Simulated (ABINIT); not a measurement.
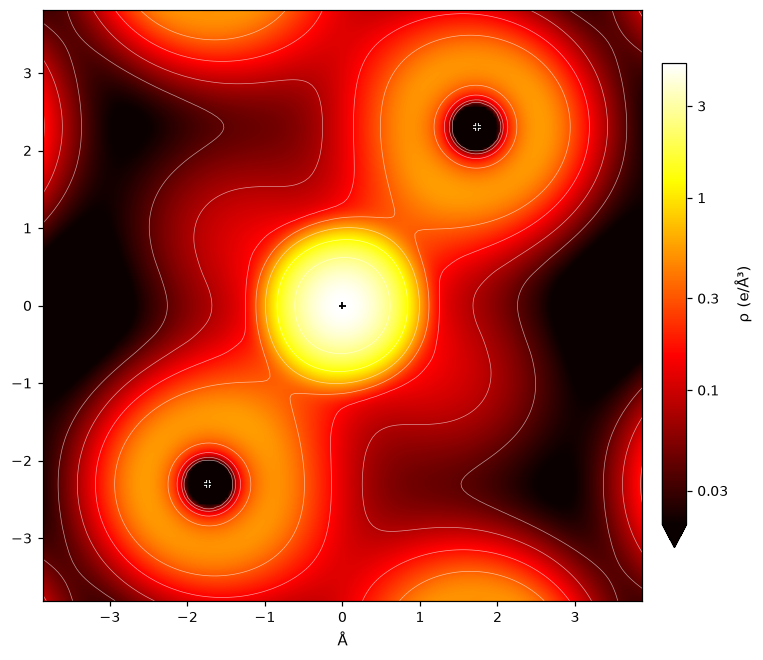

The valence charge density (pseudo) on a plane through atoms (crosses mark nuclei in the plane).

Method: Kohn-Sham DFT of a periodic cell, PBEsol, JTH PAW PBE v2.0 (ABINIT 10.8.3).

Candidates:
A. HfTe₂, a = 3.99 Å, b = 3.99 Å, c = 7.03 Å, α = 90.00°, β = 90.00°, γ = 120.00°. Space group P-3m1; a cell that goes back to a database of computed crystals (as listed there, or changed since), not necessarily the ambient phase; computed pressure about −2 GPa in this cell.
B. Hf, a = 3.20 Å, b = 3.20 Å, c = 5.06 Å, α = 90.00°, β = 90.00°, γ = 120.00°. Space group P6₃/mmc; computed pressure about −3 GPa in this cell.
C. YSb, a = 6.19 Å, b = 6.19 Å, c = 6.19 Å, α = 90.00°, β = 90.00°, γ = 90.00°. Space group Fm-3m; computed pressure about −2 GPa in this cell.

> Which system is this?

Candidate A: HfTe₂ on the (110) plane of the conventional cell, which holds Hf and Te. Hf–Te (2.89 Å): the density is about 0.35 e/Å³ at the midpoint.

Timing: 3 timed runs behind this (PBEsol single point; inputs of 2 to 3 atoms) took 10 to 83 s of wall time each, on one thread of Arm Neoverse V1. Launch command: `abinit run.abi > log 2>&1`. The hosts were shared with other jobs.
